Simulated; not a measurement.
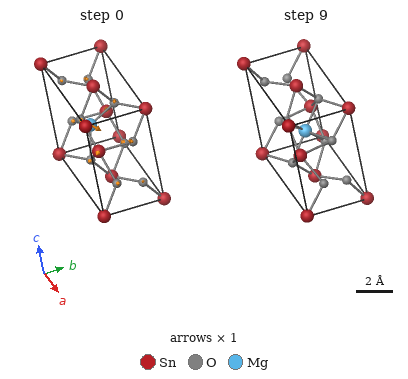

The structure of a defect cell of composition MgSn$_{4}$O$_{8}$ (cell charge +2) before (left) and after (right) a relaxation, at one scale. The orange arrows give the displacements, at their true length.

A ball-and-stick model of the cell of the calculation, seen from a free direction.

Case: Mg interstitial, charge +2, atoms relaxed.

Theory: DFT PBE, scalar-relativistic, plane waves, PAW. Settings: plane-wave cutoff 420 eV; k-point mesh 3 × 3 × 3; occupations gaussian; smearing width 0.02 eV; no spin polarisation; atoms relaxed in a fixed cell; force threshold 0.02 eV/Å; at most 60 steps.

### What changed between the two?

The atom that moves furthest is the Mg atom (0.75 Å along [2 3 −1]). Largest moves by element: Mg 0.75 Å, Sn 0.38 Å, O 0.34 Å. The cell stays as it was. Near-neighbour distances that change, for instance: Mg–O 3.104 → 2.118 Å, Mg–O 2.878 → 2.118 Å, Mg–Sn 2.416 → 2.906 Å, Mg–O 1.758 → 2.106 Å. New bonds form: Mg–O (2.88 → 2.12 Å), Mg–O (3.10 → 2.12 Å). Bond angles that change, for instance: O–Mg–O 129.5° → 179.4°, O–Mg–O 129.4° → 96.4°, Sn–O–Mg 120.1° → 90.1°. The energy falls by 2.893 eV per cell of the calculation in 8 accepted moves (9 points after the start). Largest force component: 5.1 eV/Å at the start, 0.016 eV/Å at the end. 1 step only repeated the SCF at the same geometry. Cost: 69 s on 4 threads of Arm Neoverse V1, with other jobs on the host, peak memory 0.58 GiB.

Limits of the set-up: the periodic images lie only 5.8 Å apart, so the values are limited by the cell's size; the cell is charged, on a uniform background, and energies carry no finite-size correction.
